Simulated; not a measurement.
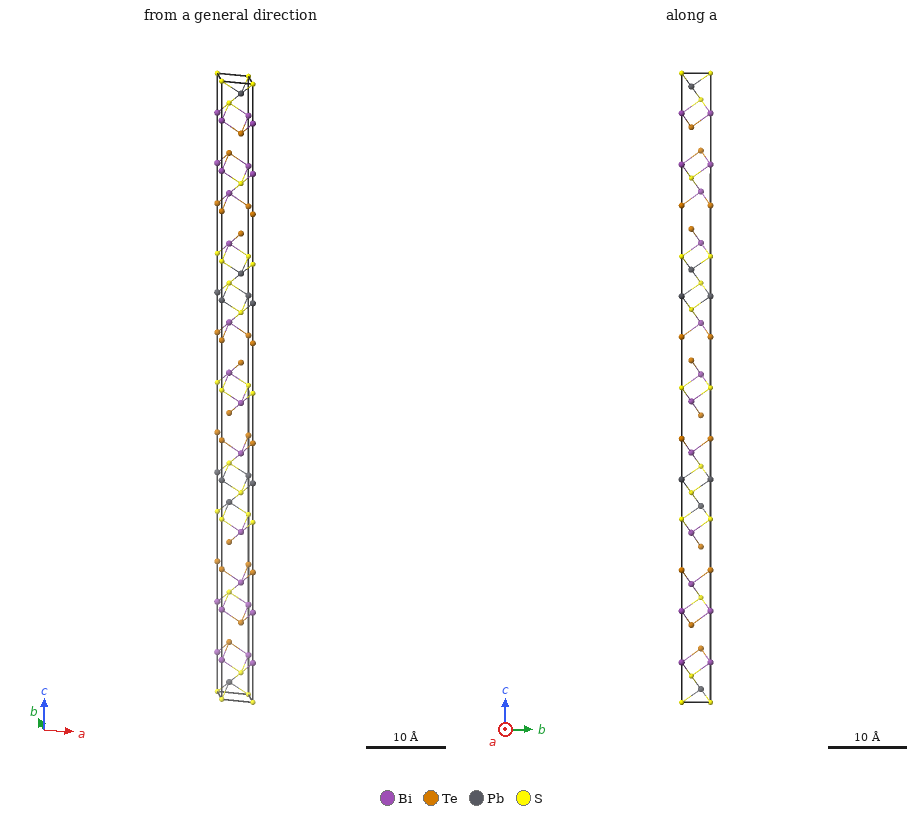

Structure drawing (ball-and-stick), viewed from a general direction and along the a axis. The edges of the conventional unit cell are marked.

The composition is Bi$_{2}$Te$_{2}$PbS$_{2}$.

What surrounds each Te atom?

Each Te has three Bi in a trigonal pyramidal arrangement at about 3.0 Å.

In how many dimensions do the bonds extend?

The contacts within bonding distance build Bi2Te2Pb2S3 and Bi2Te2S layers parallel to (001).

The model was built from an entry, possibly a prediction, of the Crystallography Open Database. The atoms were relaxed in a fixed cell with the program, DFT, PBE, plane-wave PAW, scalar-relativistic.

Time and hardware: a run of the calculation behind this took 17 min (wall time) on one thread of Arm Neoverse N1. Shared host; development build.
